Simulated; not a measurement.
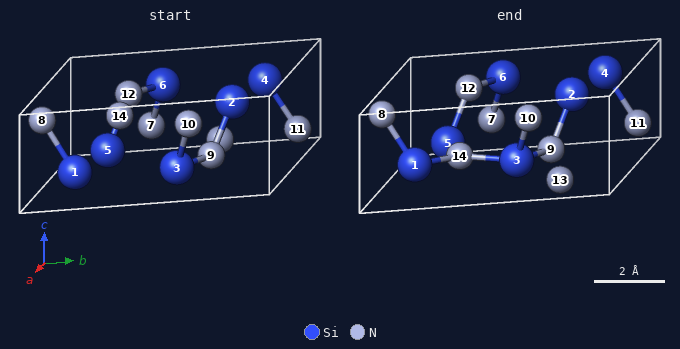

The structure of crystalline Si3N4 (set up in P6_3) before (left) and after (right) a relaxation, at one scale.

The picture is a ball-and-stick view of the cell of the calculation, seen slightly off an axis.

Level of theory: DFT, PBE, plane-wave PAW, default files, scalar-relativistic. Set-up: plane-wave cutoff 420 eV; k-point mesh 4 × 4 × 10; occupations fermi dirac; smearing width 0.01 eV; no spin polarisation; atoms relaxed in a fixed cell; force threshold 0.02 eV/Å; at most 60 steps.

What changed between the two?

Answer. The largest moves, 1.19 Å, are those of N13 and N14. N13 goes along −c. By element the largest moves are N 1.19 Å, Si 0.22 Å. The lattice vectors keep their values. Near-neighbour distances that change, for instance: Si1–N14 2.287 → 3.378 Å, Si1–N14 (another image) 2.229 → 1.728 Å, Si1–N8 1.772 → 1.734 Å, Si1–N8 (another image) 1.699 → 1.734 Å. New near contacts form: Si1–N14 (2.23 → 1.73 Å), Si2–N13 (2.23 → 1.73 Å), Si3–N14 (2.23 → 1.73 Å), Si4–N13 (2.23 → 1.73 Å). Among the angles between lasting bonds that change: Si4–N11–Si5 125.4° → 123.1°, Si4–N11–Si5 120.9° → 123.1°. The space group (tolerance 0.01 Å) goes from P6_3 (No. 173) to P6_3/m (No. 176). The energy falls by 9.976 eV per cell of the calculation in 9 accepted moves (10 points after the start). Largest force component: 2.2 eV/Å at the start, 0.012 eV/Å at the end. 1 step only repeated the SCF at the same geometry. The run took 72 s on 4 threads of Arm Neoverse N1, on a shared host, peak memory 0.56 GiB.
